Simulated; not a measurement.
Input file:

```
crystal:
  lattice:
    - [0.0, 3.2777783108, 2.8680560219]
    - [2.6339289998, 0.0, 2.8680560219]
    - [2.6339289998, 3.2777783108, 0.0]
  atoms:
    - { symbol: Al, position: [0.0, 0.0, 0.0] }
    - { symbol: Cu, position: [0.5, 0.5, 0.5] }
    - { symbol: Cu, position: [0.25, 0.25, 0.25] }
    - { symbol: Cu, position: [0.75, 0.75, 0.75] }
basis:
  ecutwfc: 520.0
kpoints:
  mp_grid: { grid: [12, 12, 12] }
hamiltonian:
  xc: pbe
  pseudopotentials: { kind: paw, paw: { folder: soft_1 } }
scf:
  occupations: { method: gaussian, width: 0.15 }
output:
  forces: true
  stress: true
  eigenvalues: true
  write_density: true
  write_potential: true
  elf: true
  volumetric_format: npy
```

Command:

```sh
dft run input.yaml --threads 2 --pin off --max-ram 4096MiB --backend cpu --events-out ev --progress --plain --runs-dir out
```

Below, planes, directions and counts refer to the conventional cell (a = 5.27 Å, b = 5.74 Å, c = 6.56 Å, α = 90.00°, β = 90.00°, γ = 90.00°).

Space group Fmmm; a point of a scan over the structure, not its minimum; a structure from a database of computed crystals, not necessarily the ambient phase; changed on purpose from its base cell (strain +e along x and -e along y -0.1100, strain +e along z and -e/2 along x and y -0.0200); computed pressure about 2 GPa in this cell; computed without spin polarisation; PAW files of the earlier set (soft_1).

The calculation used DFT PBE, scalar-relativistic, plane waves, PAW.

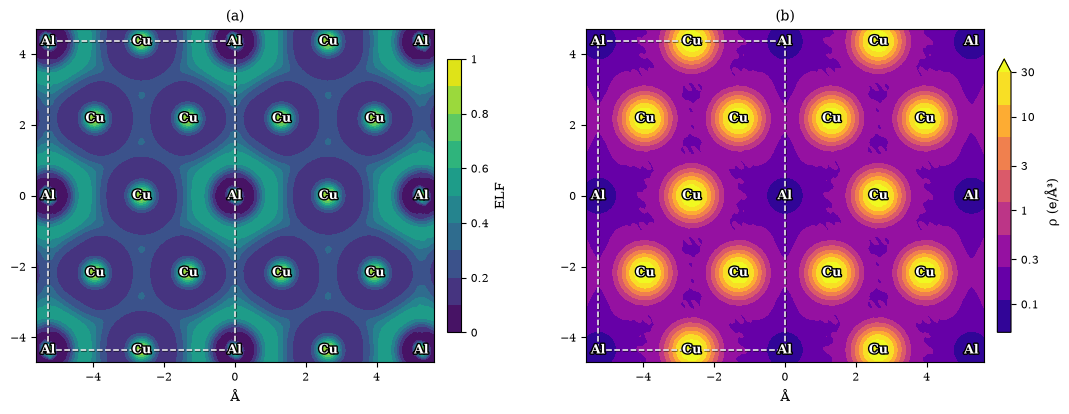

AlCu3. (a) electron localisation function; (b) valence electron density on the (011) plane of the conventional cell.

Core electrons are frozen (PAW), and the valence fields are smoothed inside the atomic spheres.

Question: Interpret the plot.

Answer: The section cuts through Al and Cu sites. Al–Cu (2.54 Å): ρ is about 0.27 e/Å³ halfway; the ELF is about 0.40 at the midpoint. Cu–Cu (2.54 Å): ρ is about 0.28 e/Å³ halfway; the ELF is about 0.25 at the midpoint: no shared electron pair shows on this line. Al–Cu (2.63 Å): ρ at the midpoint is about 0.26 e/Å³; the ELF is about 0.40 at the midpoint. Cu–Cu (2.63 Å): the density is about 0.28 e/Å³ at the midpoint; the ELF is about 0.25 at the midpoint (no shared electron pair shows on this line). Between the atoms the lowest density in this plane is 0.2 e/Å³. The features right at Cu lie inside the PAW spheres, where the map follows smoothed inner orbitals and isn't to be read closely.

The PBE single point behind this (4 atoms in its input) took 13 s on 2 threads of Intel Xeon 6975P-C (Granite Rapids), with a peak memory of 0.75 GiB. The host was shared with other jobs. The program was a development build.
